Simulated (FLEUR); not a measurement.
# HfS: 7 runs along one coordinate

System: HfS (P-6m2, 2 atoms in the cell).
Method: Kohn-Sham DFT of a periodic cell, PBE, all-electron, no spin polarisation (FLEUR MaX-R8.1 (later development tree)).

The 7 runs differ only in the geometry, by an even scaling of the cell at fixed fractional positions. The structure derives from a Materials Project entry.

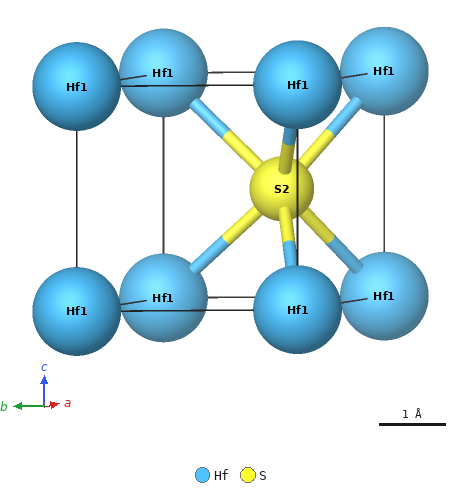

Figure 1. The structure of run 4 (ball-and-stick view of the cell of the calculation, seen at an oblique angle; atoms are numbered from 1 in the order of the input).

**Input of run 4**
```
<?xml version="1.0" encoding="UTF-8" standalone="no"?>
<fleurInput fleurInputVersion="0.39">
   <comment>
      HfS                                                                                                 
   </comment>
   <calculationSetup>
      <cutoffs Kmax="5.33" Gmax="16.5" GmaxXC="16.5" numbands="0"/>
      <scfLoop itmax="60" minDistance="0.00001" maxIterBroyd="15" imix="Anderson" alpha="0.05" precondParam="0.0" spinf="2.0" sdNocoIR="T"/>
      <coreElectrons ctail="T" frcor="F" kcrel="0" coretail_lmax="0"/>
      <xcFunctional name="pbe" relativisticCorrections="F"/>
      <magnetism jspins="1"/>
      <soc l_soc="F" theta="0.0" phi="0.0" spav="F"/>
      <expertModes spex="0" secvar="F"/>
      <geometryOptimization l_f="T" forcealpha="1.0" forcemix="BFGS" epsdisp="0.0005" epsforce="0.0002"/>
      <ldaU l_linMix="F" mixParam="0.05" spinf="1.0"/>
   </calculationSetup>
   <cell>
      <bzIntegration valenceElectrons="32.0" mode="hist" fermiSmearingEnergy="0.00183747">
         <kPointListSelection listName="default-1"/>
         <!-- k-points included here -->
         <xi:include xmlns:xi="http://www.w3.org/2001/XInclude" href="kpts.xml"> </xi:include>
      </bzIntegration>
      <!-- symmetry operations included here -->
      <xi:include xmlns:xi="http://www.w3.org/2001/XInclude" href="sym.xml"> </xi:include>
      <bulkLattice scale="1.0">
         <bravaisMatrix>
            <row-1>    6.3970933116663522     0.0000000000000000     0.0000000000000000</row-1>
            <row-2>   -3.1985466558331761     5.5400453181975848     0.0000000000000000</row-2>
            <row-3>    0.0000000000000000     0.0000000000000000     6.4803167810297602</row-3>
         </bravaisMatrix>
      </bulkLattice>
   </cell>
   <atomSpecies>
      <species name="Hafnium (Hf)" element="Hf" atomicNumber="72">
         <mtSphere radius="2.57" gridPoints="877" logIncrement="0.015"/>
         <atomicCutoffs lmax="11" lnonsphr="8"/>
         <electronConfig flipSpins="F">
            <coreConfig>(1s1/2) (2s1/2) (2p1/2) (2p3/2) (3s1/2) (3p1/2) (3p3/2) (4s1/2) (3d3/2) (3d5/2) (4p1/2) (4p3/2) (4d3/2) (4d5/2)</coreConfig>
            <valenceConfig>(5s1/2) (5p1/2) (5p3/2) (6s1/2) (4f5/2) (4f7/2) (5d3/2) (5d5/2)</valenceConfig>
            <stateOccupation state="(5d3/2)" spinUp="0.400000" spinDown="0.400000"/>
            <stateOccupation state="(5d5/2)" spinUp="0.600000" spinDown="0.600000"/>
         </electronConfig>
         <energyParameters s="6" p="6" d="5" f="4"/>
         <lo type="SCLO" l="0" n="5" eDeriv="0"/>
         <lo type="SCLO" l="1" n="5" eDeriv="0"/>
         <lo type="SCLO" l="2" n="5" eDeriv="2"/>
         <lo type="SCLO" l="3" n="4" eDeriv="2"/>
      </species>
      <species name="Sulfur (S)" element="S" atomicNumber="16">
         <mtSphere radius="1.84" gridPoints="629" logIncrement="0.018"/>
         <atomicCutoffs lmax="8" lnonsphr="6"/>
         <electronConfig flipSpins="F">
            <coreConfig>(1s1/2) (2s1/2) (2p1/2) (2p3/2)</coreConfig>
            <valenceConfig>(3s1/2) (3p1/2) (3p3/2)</valenceConfig>
            <stateOccupation state="(3p1/2)" spinUp="0.666667" spinDown="0.666667"/>
            <stateOccupation state="(3p3/2)" spinUp="1.333333" spinDown="1.333333"/>
         </electronConfig>
         <energyParameters s="3" p="3" d="3" f="4"/>
         <lo type="SCLO" l="0" n="3" eDeriv="2"/>
         <lo type="SCLO" l="1" n="3" eDeriv="2"/>
         <lo type="SCLO" l="2" n="3" eDeriv="2"/>
         <lo type="SCLO" l="3" n="4" eDeriv="2"/>
      </species>
   </atomSpecies>
   <atomGroups>
      <atomGroup species="Hafnium (Hf)">
         <relPos label="                   1">.0000000000 .0000000000 .0000000000</relPos>
         <force calculate="T" relaxXYZ="TTT"/>
      </atomGroup>
      <atomGroup species="Sulfur (S)">
         <relPos label="                   2">-1.000/3.000 1.000/3.000 1.000/2.000</relPos>
         <force calculate="T" relaxXYZ="TTT"/>
      </atomGroup>
   </atomGroups>
   <output dos="F" band="F" slice="F">
      <checks vchk="F" cdinf="F"/>
      <bandDOS minEnergy="-.5*Htr" maxEnergy="0.5*Htr" sigma="0.015" storeEVData="T"/>
      <vacuumDOS vacdos="F" integ="F" star="F" nstars="0" locx1="0.0" locy1="0.0" locx2="0.0" locy2="0.0" nstm="0" tworkf="0.0"/>
      <unfoldingBand unfoldBand="F" supercellX="1" supercellY="1" supercellZ="1"/>
      <plotting iplot="0" polar="F">
         <plot TwoD="T" vec1="  1.0  0.0  0.0" vec2="  0.0  1.0  0.0" vec3="  0.0  0.0  1.0" zero="  0.0  0.0  0.0" file="plot"/>
      </plotting>
      <chargeDensitySlicing numkpt="0" minEigenval="0.0" maxEigenval="0.0" nnne="0" pallst="F"/>
      <specialOutput eonly="F"/>
      <moessbauerParams electricFieldGradient="T" isomerShift="T" coreHyperfine="T" valenceHyperfine="T"/>
      <magneticCircularDichroism mcd="F" energyLo="-10.0" energyUp="0.0"/>
   </output>
  <!-- We include the file relax.xml here to enable relaxations (see documentation) -->
  <xi:include xmlns:xi="http://www.w3.org/2001/XInclude" href="relax.xml"> <xi:fallback/> </xi:include>
</fleurInput>
```

Command:
```bash
inpgen -f crystal.txt -profile fastHighL; fleur_MPI
```

Run 2 has the same physical settings and fractional positions; its lattice vectors (Å) are:
```
   3.339444    0.000000    0.000000
  -1.669722    2.892044    0.000000
   0.000000    0.000000    3.382889
```

**Results, with one run withheld**

| run | volume per atom (Å³) | free energy per atom, from the lowest run given (meV) |
| --- | --- | --- |
| 1 | 15.995 | 51.09 |
| 2 | 16.336 | ? |
| 3 | 16.676 | 10.27 |
| 4 | 17.016 | 1.71 |
| 5 | 17.357 | 0.00 |
| 6 | 17.697 | 4.46 |
| 7 | 18.037 | 14.46 |

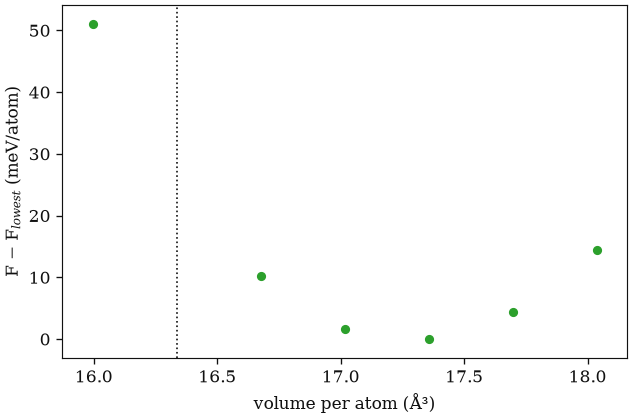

Figure 2. Free energy per atom of the runs given; the dotted line marks run 2.

What should run 2 give?

A cubic polynomial in V^(−2/3) (the Birch–Murnaghan form), fitted to the 6 runs given, misses them by under 0.01 meV per atom. With x = V^(−2/3) − 0.15062 Å⁻², it reads F = 0.61234 + 1609.5 x + 8.2036e+05 x² + 8.422e+05 x³ (meV per atom). At run 2 it gives 26.42 meV per atom, and the run itself gives 26.44. The fit has its minimum at 17.276 Å³ per atom, where V d²F/dV² gives 151 GPa. Cell shape and fractional positions are held, so this is the stiffness under even scaling; the relaxed bulk modulus wasn't computed.

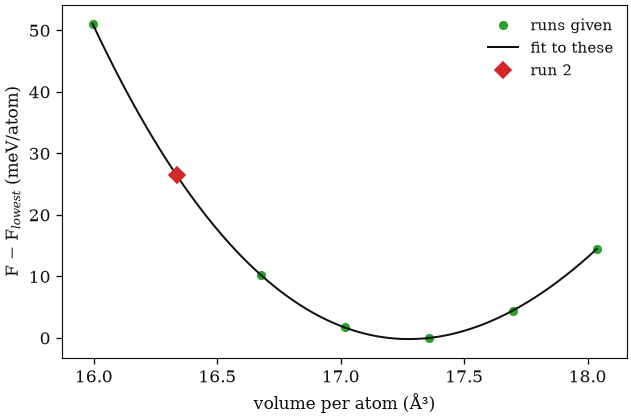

Figure 3. The fit and the withheld run.

**Output (run 2)**
```
Welcome to FLEUR        (www.flapw.de)
      MaX-Release 8.1          (www.max-centre.eu)

 ========== k-point set info ==========
 Selected k-point list: default-1
 k-point list type: mesh
 9 x 9 x 8
 Number of k points: 60

 ------------Calculation Setup---------------------------
 Number of MPI-tasks      :            1
 Number of PE/node        :            1
 Number of OMP-threads    :            1
 Most efficient MPI parallelization for:
           1           2           3           4           5           6          10          12          15          20          30          60
 Additional eigenvalue parallelization possible
 Number of basis functions:          637
 Approximate size of matrices (H+S) per k-point:         0.012 GB
 --------------------------------------------------------

 Iteration:     1   Distance:       8.99456424 me/bohr^3

 Iteration:     2   Distance:       8.07878902 me/bohr^3

 Iteration:     3   Distance:       4.53546611 me/bohr^3

 Iteration:     4   Distance:       1.50583047 me/bohr^3

 Iteration:     5   Distance:       1.17881332 me/bohr^3

 Iteration:     6   Distance:       0.29390952 me/bohr^3

 Iteration:     7   Distance:       0.15927370 me/bohr^3

 Iteration:     8   Distance:       0.04638320 me/bohr^3

 Iteration:     9   Distance:       0.00741356 me/bohr^3

 Iteration:    10   Distance:       0.00660220 me/bohr^3

 Iteration:    11   Distance:       0.00092380 me/bohr^3

 Iteration:    12   Distance:       0.00058683 me/bohr^3

 Iteration:    13   Distance:       0.00012306 me/bohr^3

 Iteration:    14   Distance:       0.00001548 me/bohr^3

 Iteration:    15   Distance:       0.00001404 me/bohr^3

 Iteration:    16   Distance:       0.00001255 me/bohr^3

 Iteration:    17   Distance:       0.00000814 me/bohr^3

 ********************************************************************
 Run finished successfully
 Stop message:
   all done
 ********************************************************************
```

Notes: Spin–orbit coupling is left out, which matters for Hf.

Wall times with 2 atoms in the input: PBE equation of state (6 runs), 4.4 to 5.8 min each; PBE single point, 6.7 min. They ran on one thread of Arm Neoverse V1. The times give a sense of scale, and aren't a controlled comparison. The hosts were shared, so the times are rough.
